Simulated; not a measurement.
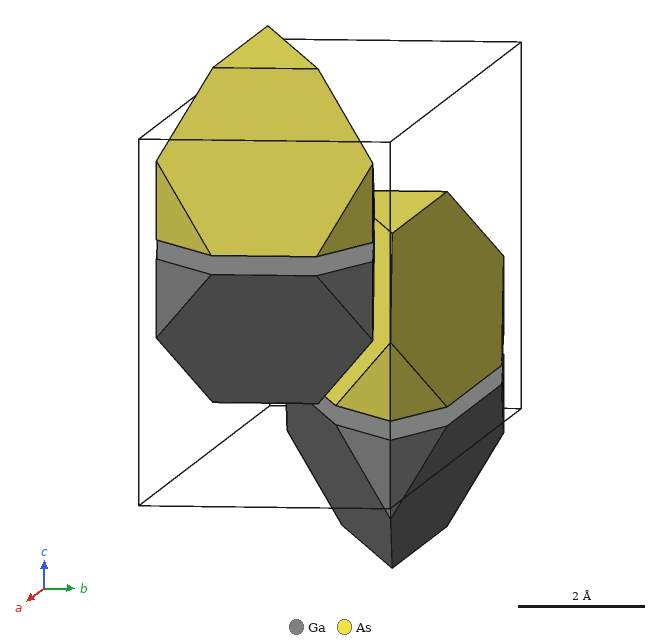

Computed Voronoi cells of the atoms in the unit cell of GaAs (space group P6_3mc (No. 186), a = 3.994 Å, b = 3.994 Å, c = 6.586 Å, α = 90.00°, β = 90.00°, γ = 120.00°), coloured by the element inside, shrunk a little to part them. Origin: the end point of a relaxation in a fixed cell with DFT PBE, scalar-relativistic, plane waves, PAW.

```json
{"site": "Ga", "Wyckoff": "2b", "x": "0.3333", "y": "0.6667", "z": "0.0001"}
{"site": "As", "Wyckoff": "2b", "x": "0.3333", "y": "0.6667", "z": "0.3739"}
```

> What share of the volume falls to each element, and how large are the cells?

Ga: 22.7 Å³ per atom, 50 % of the volume; As: 22.7 Å³ per atom, 50 % of the volume. The partition uses no radii, so it reflects positions alone and not ionic sizes.

Cost: the PBE relaxation behind this (4 atoms in its input) needed 39 s on one thread of Arm Neoverse V1. The host was shared, so the time is rough. The program was a development build.
